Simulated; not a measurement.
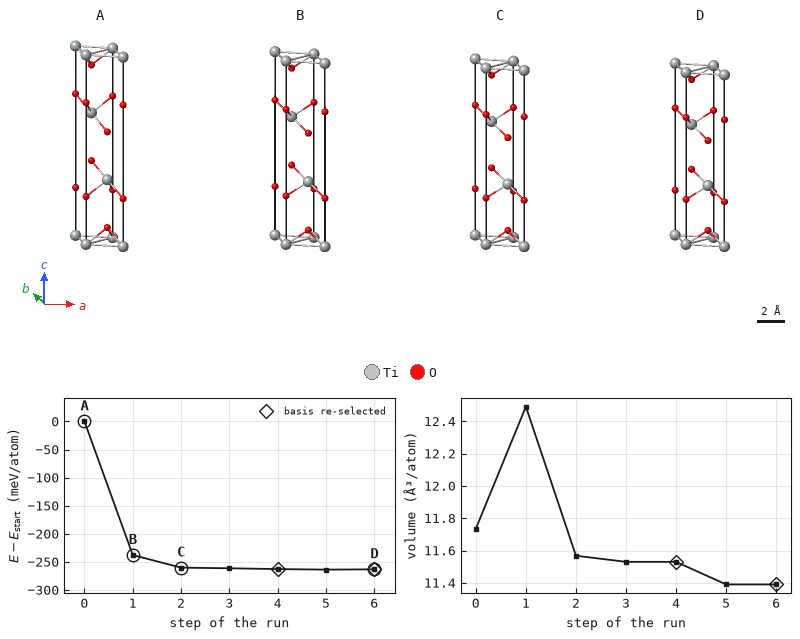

Frames of a relaxation of a crystal of TiO2 (set up in R-3m) (coarse preliminary run), marked on the history of the run. Style: ball-and-stick. Shown: the conventional cell (3 times the calculation's cell), slightly off an axis. Lengths and directions refer to the drawn axes.

Case: 2 of 2 Li taken out, relaxed.

Computed with DFT PBE+D3(BJ), scalar-relativistic, plane waves, PAW. Settings: plane-wave cutoff 420 eV; k-point mesh 9 × 9 × 9; occupations gaussian; smearing width 0.1 eV; no spin polarisation; cell and atoms relaxed; force threshold 0.05 eV/Å; at most 60 steps.

### What happens along the run?

The largest moves relative to the cell, 0.12 Å, are those of O atoms. Ti stays in place. The drawn cell changes as follows: a = b 2.879 → 2.978 Å (+3.5 %), c 14.715 → 13.344 Å (−9.3 %); the volume changes by −2.9 %. Among the contacts that change: Ti–Ti 2.879 → 2.978 Å, O–Ti 2.044 → 1.971 Å. Among the angles between lasting bonds that change: Ti–O–Ti 89.5° → 98.2°. The space group stays R-3m (No. 166). After 4 accepted moves (6 points after the start) the energy has fallen by 263 meV per atom. Largest force component: 3.4 eV/Å at the start, 0.018 eV/Å at the end. The pressure goes from −12.27 to 0.05 GPa. At 2 points the geometry stayed and the basis and grid were re-selected for the new cell (energy shift of 1.4 meV per atom at most each time). Cost: 12 s on 2 threads of Arm Neoverse V1 (shared host), peak memory 0.35 GiB. Energy changes below include the shifts from bases selected anew. From step 0 to 1: O atoms move most (0.17 Å), volume +6.4 %, energy −238 meV per atom. From step 1 to 2: O atoms move most (0.02 Å), volume −7.4 %, energy −22.4 meV per atom. From step 2 to 6: O atoms move most (0.02 Å), volume −1.5 %, energy −3.0 meV per atom.
